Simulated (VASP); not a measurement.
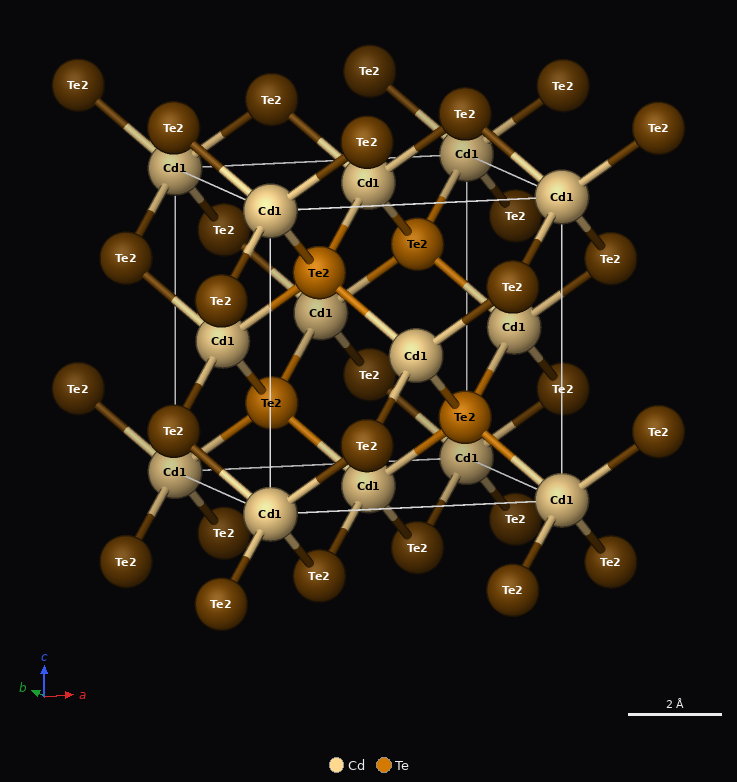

Figure 1. The structure (ball-and-stick view of the cell 4 times as large as that of the calculation, set on its symmetry axes, seen slightly off an axis; neighbours outside the cell are drawn fainter; atoms are numbered from 1 in the order of the input). Near neighbours in the crystal (not all of them lie inside the picture): Cd has 4 Te at 2.87 Å; Te has 4 Cd at 2.87 Å.

Electronic-structure run, with input and output: CdTe

CdTe (F-43m, 2 atoms in the cell), computed with Kohn-Sham DFT of a periodic cell, PBE, VASP PAW PBE potentials, recommended, no spin polarisation (VASP 6.6.1).

The structure derives from an entry of the Crystallography Open Database. The run did not end well.

INCAR
```
SYSTEM = CdTe
ALGO = Fast
EDIFF = 1E-7
ENCUT = 520
GGA = PE
ISIF = 2
ISMEAR = 0
LASPH = .True.
LCHARG = .True.
LREAL = .False.
LWAVE = .False.
NELM = 4
PREC = Accurate
SIGMA = 0.02
```

KPOINTS
```
k-points
0
Gamma
  8 8 8
  0 0 0
```

POSCAR
```
CdTe                                    
1.0
    0.0000000000      3.3122006343      3.3122006343
    3.3122006343     -0.0000000000      3.3122006343
    3.3122006343      3.3122006343     -0.0000000000
  Cd              Te            
     1     1
Direct
     0.0000000000000000    0.0000000000000000    0.0000000000000000
     0.2500000000000000    0.2500000000000000    0.2500000000000000
```

Command:
```bash
cat potpaw_PBE.64/Cd/POTCAR potpaw_PBE.64/Te/POTCAR > POTCAR
mpirun -np 1 vasp_std > vasp.out
```

OSZICAR
```
N       E                     dE             d eps       ncg     rms          rms(c)
DAV:   1     0.100666658358E+03    0.10067E+03   -0.83859E+03   762   0.119E+03
DAV:   2    -0.970410951475E+00   -0.10164E+03   -0.98416E+02   839   0.277E+02
DAV:   3    -0.500460994289E+01   -0.40342E+01   -0.40186E+01   904   0.570E+01
DAV:   4    -0.504696289683E+01   -0.42353E-01   -0.42348E-01  1066   0.503E+00
   1 F= -.50469629E+01 E0= -.50469629E+01  d E =-.399480E-16
```

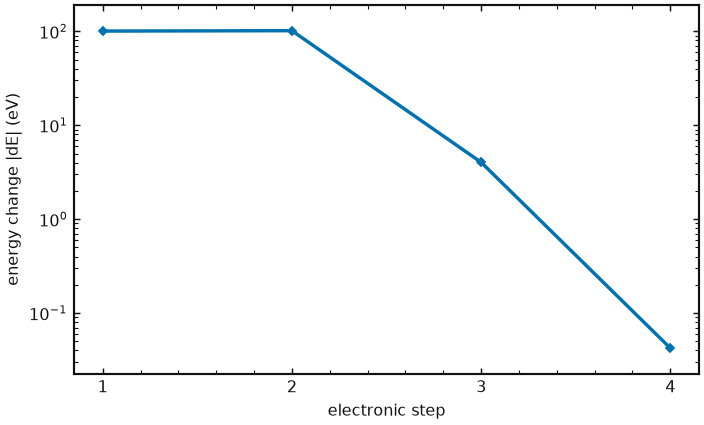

Figure 2. Convergence of the self-consistent field: energy change |dE| against the electronic step. It takes 4 electronic steps.

Parts of OUTCAR
```
SYSTEM = CdTe
   EDIFF = 1E-7
   ENCUT = 520
   GGA = PE
   ISIF = 2
   ISMEAR = 0
   LASPH = .True.
   LREAL = .False.
   NELM = 4
   PREC = Accurate

 ion  position               nearest neighbor table
   1  0.000  0.000  0.000-   2 2.87   2 2.87   2 2.87   2 2.87
   2  0.250  0.250  0.250-   1 2.87   1 2.87   1 2.87   1 2.87

  LATTYP: Found a face centered cubic cell.
 ALAT       =     6.6244012686

  Lattice vectors:

 A1 = (   0.0000000000,   3.3122006343,   3.3122006343)
 A2 = (   3.3122006343,   0.0000000000,   3.3122006343)
 A3 = (   3.3122006343,   3.3122006343,   0.0000000000)

Analysis of symmetry for initial positions (statically):
=====================================================================
 Subroutine PRICEL returns:
 Original cell was already a primitive cell.

 Routine SETGRP: Setting up the symmetry group for a
 face centered cubic supercell.

 Subroutine GETGRP returns: Found 24 space group operations
 (whereof 24 operations were pure point group operations)
 out of a pool of 48 trial point group operations.

The static configuration has the point symmetry T_d .

Analysis of symmetry for dynamics (positions and initial velocities):
=====================================================================
 Subroutine PRICEL returns:
 Original cell was already a primitive cell.

 Routine SETGRP: Setting up the symmetry group for a
 face centered cubic supercell.

 Subroutine GETGRP returns: Found 24 space group operations
 (whereof 24 operations were pure point group operations)
 out of a pool of 48 trial point group operations.

The dynamic configuration has the point symmetry T_d .

 Subroutine INISYM returns: Found 24 space group operations
 (whereof 24 operations are pure point group operations),
 and found     1 'primitive' translations

----------------------------------------------------------------------------------------

                                     Primitive cell

  volume of cell :      72.6741

  direct lattice vectors                    reciprocal lattice vectors
     0.000000000  3.312200634  3.312200634    -0.150957039  0.150957039  0.150957039
     3.312200634  0.000000000  3.312200634     0.150957039 -0.150957039  0.150957039
     3.312200634  3.312200634  0.000000000     0.150957039  0.150957039 -0.150957039

  length of vectors
     4.684159058  4.684159058  4.684159058     0.261465261  0.261465261  0.261465261

  position of ions in fractional coordinates (direct lattice)
     0.000000000  0.000000000  0.000000000
     0.250000000  0.250000000  0.250000000

  ion indices of the primitive-cell ions
   primitive index   ion index
                 1           1
                 2           2

----------------------------------------------------------------------------------------

 KPOINTS: k-points

Automatic generation of k-mesh.
 Grid dimensions read from file:
 generate k-points for:    8    8    8

 Generating k-lattice:

  Cartesian coordinates                     Fractional coordinates (reciprocal lattice)
    -0.018869630  0.018869630  0.018869630     0.125000000  0.000000000  0.000000000
     0.018869630 -0.018869630  0.018869630     0.000000000  0.125000000  0.000000000
     0.018869630  0.018869630 -0.018869630     0.000000000  0.000000000  0.125000000

  Length of vectors
     0.032683158  0.032683158  0.032683158

  Shift w.r.t. Gamma in fractional coordinates (k-lattice)
     0.000000000  0.000000000  0.000000000

 Subroutine IBZKPT returns following result:
 ===========================================

 Found     29 irreducible k-points:

 Following reciprocal coordinates:
            Coordinates               Weight
  0.000000  0.000000  0.000000      1.000000
  0.125000  0.000000  0.000000      8.000000
  0.250000  0.000000  0.000000      8.000000
  0.375000  0.000000  0.000000      8.000000
  0.500000  0.000000  0.000000      4.000000
  0.125000  0.125000  0.000000      6.000000
  0.250000  0.125000  0.000000     24.000000
  0.375000  0.125000  0.000000     24.000000
  0.500000  0.125000  0.000000     24.000000
 -0.375000  0.125000  0.000000     24.000000
 -0.250000  0.125000  0.000000     24.000000
 -0.125000  0.125000  0.000000     12.000000
  0.250000  0.250000  0.000000      6.000000
  0.375000  0.250000  0.000000     24.000000
  0.500000  0.250000  0.000000     24.000000
 -0.375000  0.250000  0.000000     24.000000
 -0.250000  0.250000  0.000000     12.000000
  0.375000  0.375000  0.000000      6.000000
  0.500000  0.375000  0.000000     24.000000
 -0.375000  0.375000  0.000000     12.000000
  0.500000  0.500000  0.000000      3.000000
  0.375000  0.250000  0.125000     24.000000
  0.500000  0.250000  0.125000     48.000000
 -0.375000  0.250000  0.125000     24.000000
 [... further k-points ...]
   k-points           NKPTS =     29   k-points in BZ     NKDIM =     29   number of bands    NBANDS=     13
   number of dos      NEDOS =    301   number of ions     NIONS =      2
   total plane-waves  NPLWV =  46656
   dimension x,y,z NGX =    36 NGY =   36 NGZ =   36
   dimension x,y,z NGXF=    72 NGYF=   72 NGZF=   72
   ions per type =               1   1
   NGX,Y,Z   is equivalent  to a cutoff of  12.78, 12.78, 12.78 a.u.
   NGXF,Y,Z  is equivalent  to a cutoff of  25.55, 25.55, 25.55 a.u.
 SYSTEM =  CdTe
   PREC   = accura    normal or accurate (medium, high low for compatibility)
   ISTART =      0    job   : 0-new  1-cont  2-samecut
   ICHARG =      2    charge: 1-file 2-atom 10-const
   ISPIN  =      1    spin polarized calculation?
   LNONCOLLINEAR =      F non collinear calculations
   LSORBIT =      F    spin-orbit coupling
   LASPH  =      T    aspherical Exc in radial PAW
   ENCUT  =  520.0 eV  38.22 Ry    6.18 a.u.   8.71  8.71  8.71*2*pi/ulx,y,z
   NELM   =      4;   NELMIN=  2; NELMDL= -5     # of ELM steps
   EDIFF  = 0.1E-06   stopping-criterion for ELM
   LREAL  =      F    real-space projection
   EDIFFG = 0.1E-05   stopping-criterion for IOM
   NSW    =      0    number of steps for IOM
   IBRION =     -1    ionic relax: 0-MD 1-quasi-New 2-CG
   NFREE  =      0    steps in history (QN), initial steepest desc. (CG)
   ISIF   =      2    stress and relaxation
   ISYM   =      2    0-nonsym 1-usesym 2-fastsym
   POTIM  = 0.5000    time-step for ionic-motion
   TEBEG  =    0.0;   TEEND  =   0.0 temperature during run
   PSTRESS=    0.0 pullay stress
   NELECT =      18.0000    total number of electrons
   NUPDOWN=      -1.0000    fix difference up-down
   EMIN   =  10.00;   EMAX   =-10.00  energy-range for DOS
   EFERMI =   0.00;   METHOD = LEGACY
   ISMEAR =     0;   SIGMA  =   0.02  broadening in eV -4-tet -1-fermi 0-gaus
   EFERMI_NEDOS =   21; number of points for ismear=-14 and -15
   IALGO  =     68    algorithm
   IMIX   =      4    mixing-type and parameters
     AMIX     =   0.40;   BMIX     =  1.00
     AMIX_MAG =   1.60;   BMIX_MAG =  1.00
  volume/ion in A,a.u.               =      36.34       245.21
  Fermi-wavevector in a.u.,A,eV,Ry     =   1.028109  1.942844 14.381460  1.057007
  Thomas-Fermi vector in A             =   2.162088
   LORBIT       =      0    0 simple, 1 ext, 2 COOP (PROOUT), +10 PAW based schemes
   GGA     = PE    functional components
   LHFCALC =     F    Hartree Fock is set to
   AEXX    =    0.0000 exact exchange contribution
   IVDW    =     0    specifies the selected vdW correction
   LEPSILON=     F    determine dielectric tensor
   LRPA    =     F    only Hartree local field effects (RPA)
 non-spin polarized calculation
 RMM-DIIS sequential band-by-band and
 Gauss-broadening in eV      SIGMA  =   0.02
  energy-cutoff  :      520.00
  volume of cell :       72.67
 maximum number of plane-waves:      1972
   NGX = 17   NGY = 17   NGZ = 17

 number of electron      18.0000000 magnetization

 Free energy of the ion-electron system (eV)
  ---------------------------------------------------
  ext. energy  EPLUGINS =         0.00000000
  ---------------------------------------------------
  free energy    TOTEN  =        -5.04696290 eV

  energy without entropy =       -5.04696290  energy(sigma->0) =       -5.04696290

 E-fermi :   1.5390     XC(G=0):  -8.3651     alpha+bet : -6.9565

 val. band max:        1.4329710287   @ k =   0.0000   0.0000   0.0000
 cond. band min:       2.3737820501   @ k =   0.0000   0.0000   0.0000
 fundamental gap:      0.9408110215
 Fermi energy:         1.5390100691

 k-point     1 :       0.0000    0.0000    0.0000
  band No.  band energies     occupation
      1      -9.5223      2.00000
      2      -5.4350      2.00000
      3      -5.4350      2.00000
      4      -5.4350      2.00000
      5      -5.1367      2.00000
      6      -5.1367      2.00000
      7       1.4329      2.00000
      8       1.4329      2.00000
      9       1.4330      2.00000
     10       2.3738      0.00000
     11       6.4657      0.00000
     12       6.4657      0.00000
     13       6.4678      0.00000

 k-point     2 :       0.1250    0.0000    0.0000
  band No.  band energies     occupation
      1      -9.4715      2.00000
      2      -5.4232      2.00000
      3      -5.4232      2.00000
      4      -5.3988      2.00000
      5      -5.1377      2.00000
      6      -5.1377      2.00000
      7       0.4128      2.00000
      8       1.3220      2.00000
      9       1.3221      2.00000
     10       3.1628      0.00000
     11       6.3485      0.00000
     12       6.6491      0.00000
     13       6.6494      0.00000

 k-point     3 :       0.2500    0.0000    0.0000
  band No.  band energies     occupation
      1      -9.3453      2.00000
      2      -5.3966      2.00000
      3      -5.3966      2.00000
      4      -5.2769      2.00000
      5      -5.1376      2.00000
      6      -5.1376      2.00000
      7      -0.9082      2.00000
      8       1.0800      2.00000
      9       1.0800      2.00000
     10       3.6255      0.00000
     11       6.8677      0.00000
     12       6.9489      0.00000
     13       6.9490      0.00000

 k-point     4 :       0.3750    0.0000    0.0000
  band No.  band energies     occupation
      1      -9.2144      2.00000
      2      -5.3737      2.00000
      3      -5.3737      2.00000
      4      -5.1328      2.00000
      5      -5.1328      2.00000
      6      -5.0715      2.00000
      7      -1.9677      2.00000
      8       0.8649      2.00000
      9       0.8649      2.00000
     10       3.5952      0.00000
     11       7.0144      0.00000
     12       7.0146      0.00000
     13       8.0438      0.00000

 k-point     5 :       0.5000    0.0000    0.0000
  band No.  band energies     occupation
      1      -9.1589      2.00000
      2      -5.3656      2.00000
      3      -5.3656      2.00000
      4      -5.1291      2.00000
      5      -5.1291      2.00000
      6      -4.9383      2.00000
      7      -2.4100      2.00000
      8       0.7818      2.00000
      9       0.7818      2.00000
     10       3.5440      0.00000
     11       6.9870      0.00000
     12       6.9874      0.00000
     13       8.6023      0.00000

 [... the levels of 18 k-points are left out ...]

 k-point    24 :      -0.3750    0.2500    0.1250
  band No.  band energies     occupation
      1      -9.1007      2.00000
      2      -5.3368      2.00000
      3      -5.3267      2.00000
      4      -5.1553      2.00000
      5      -5.1328      2.00000
      6      -4.8768      2.00000
      7      -2.2276      2.00000
      8      -0.3041      2.00000
      9       0.3726      2.00000
     10       4.7994      0.00000
     11       6.3680      0.00000
     12       7.5643      0.00000
     13       8.6617      0.00000

 [... further k-points ...]

------------------------ aborting loop EDIFF was not reached (unconverged)  ----------------------------

  FORCE on cell =-STRESS in cart. coord.  units (eV):
  Direction    XX          YY          ZZ          XY          YZ          ZX
  --------------------------------------------------------------------------------------
  -------------------------------------------------------------------------------------
  Total       -5.5031201     -5.5031201     -5.5031201      0.0000000      0.0000000     -0.0000000
  in kB     -121.3220302   -121.3220302   -121.3220302      0.0000000      0.0000000     -0.0000000
  external PRESSURE =    -121.3220302 kB  Pullay stress =       0.0000000 kB

 VOLUME and BASIS-vectors are now :
 -----------------------------------------------------------------------------
  energy-cutoff  :      520.00
  volume of cell :       72.67
      direct lattice vectors                 reciprocal lattice vectors
     0.000000000  3.312200634  3.312200634    -0.150957039  0.150957039  0.150957039
     3.312200634  0.000000000  3.312200634     0.150957039 -0.150957039  0.150957039
     3.312200634  3.312200634  0.000000000     0.150957039  0.150957039 -0.150957039

 POSITION                                       TOTAL-FORCE (eV/Angst)
 -----------------------------------------------------------------------------------
      0.00000      0.00000      0.00000         0.000000     -0.000000     -0.000000
      1.65610      1.65610      1.65610        -0.000000      0.000000      0.000000
 -----------------------------------------------------------------------------------
    total drift:                               -0.000000     -0.000000     -0.000001

  FREE ENERGIE OF THE ION-ELECTRON SYSTEM (eV)
  ---------------------------------------------------
  free  energy   TOTEN  =        -5.0469628968 eV

  energy  without entropy=       -5.0469628968  energy(sigma->0) =       -5.04696290
```

CONTCAR
```
CdTe
   1.00000000000000
     0.0000000000000000    3.3122006342999999    3.3122006342999999
     3.3122006342999999    0.0000000000000000    3.3122006342999999
     3.3122006342999999    3.3122006342999999    0.0000000000000000
  Cd              Te
     1     1
Direct
     0.0000000000000000    0.0000000000000000    0.0000000000000000
     0.2500000000000000    0.2500000000000000    0.2500000000000000

  0.00000000E+00  0.00000000E+00  0.00000000E+00
  0.00000000E+00  0.00000000E+00  0.00000000E+00
```

Outcome

| quantity | value |
| --- | --- |
| outcome | not converged |
| space group (tolerance 0.01 Å) | F-43m (216) |
| hardware | 1 thread of Intel Xeon (Sapphire Rapids), 64 GiB of memory available, shared host |
| wall time | 6.3 s |
| peak memory | 0.2 GiB |

What went wrong

The run did not converge. Its last values aren't those of a finished run.
